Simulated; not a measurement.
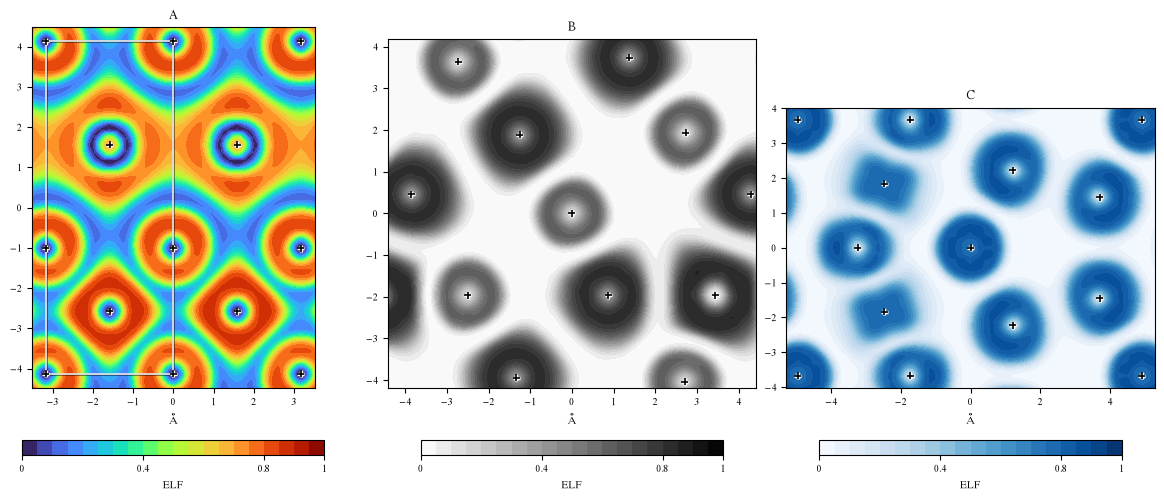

The electron localisation function of 3 systems, each on a plane through atoms (crosses mark nuclei in the plane).

These are results of DFT PBE, scalar-relativistic, plane waves, PAW, not measurements.

System 1: Na₁₆NF₁₆ (cell charge −1, with a compensating background) (cell with a defect), the (011̄) plane of the calculation cell. 

System 2: CaRhO₃, the (100) plane of the conventional cell. Space group Cmcm; a cell that goes back to a database of computed crystals (as listed there, or changed since), not necessarily the ambient phase; spin-polarised.

```
Ca Rh O
1.0
     3.14160    0.00000    0.00000
     0.00000    9.87616    0.00000
     0.00000    0.00000    7.34820
Ca Rh O
4 4 12
Direct
  0.00000 0.25130 0.75000
  0.50000 0.75130 0.75000
  0.00000 0.74870 0.25000
  0.50000 0.24870 0.25000
  0.00000 0.00000 0.00000
  0.50000 0.50000 0.00000
  0.00000 0.00000 0.50000
  0.50000 0.50000 0.50000
  0.00000 0.92338 0.75000
  0.50000 0.42338 0.75000
  0.00000 0.07662 0.25000
  0.50000 0.57662 0.25000
  0.00000 0.62610 0.94800
  0.50000 0.12610 0.94800
  0.00000 0.37390 0.05200
  0.50000 0.87390 0.05200
  0.00000 0.62610 0.55200
  0.50000 0.12610 0.55200
  0.00000 0.37390 0.44800
  0.50000 0.87390 0.44800
```

System 3: Zr₂AlC, the (100) plane of the conventional cell. Space group Pmmm; started from the random prototype, which need not be the ambient phase; computed without spin polarisation.

```
Zr Al C
1.0
     2.94470    0.00000    0.00000
     0.00000    3.16883    0.00000
     0.00000    0.00000    8.26347
Zr Al C
2 1 1
Direct
  0.00000 0.50000 0.81133
  0.00000 0.50000 0.18867
  0.00000 0.00000 0.50000
  0.00000 0.00000 0.00000
```

**Which map belongs to which system?**

Panel A is system 3, Zr₂AlC: the plane holds Zr, Al and C. Zr–C (2.22 Å): the ELF peaks at about 0.85 in the valence shell of C, 0.7 Å from its nucleus, and is about 0.30 at the midpoint; no shared electron pair shows on this line. Panel B is system 1, Na₁₆NF₁₆: the plane holds Na, F and N. Na–F (2.14 Å): the ELF peaks at about 0.80 in the valence shell of F, 0.6 Å from its nucleus, and is about 0.05 at the midpoint: no shared electron pair shows on this line. Panel C is system 2, CaRhO₃: the plane holds Ca, Rh and O. Rh–O (1.99 Å): the ELF peaks at about 0.80 in the valence shell of O, 0.6 Å from its nucleus, and is about 0.20 at the midpoint.

Wall-clock times: PBE relaxation (33 atoms), 51 s on 4 threads; PBE cell relaxation (2 runs, 4 to 10 atoms), 2.8 to 13 min each on 1 to 2 threads. They ran on Arm Neoverse V1. Launch command of the longest: `dft run input.yaml --threads 2 --pin off --max-ram 5120MiB --backend cpu --events-out ev --progress --plain --runs-dir out`. Each time covers all that its run computed. The hosts were shared, so the times are rough. The program was a development build.
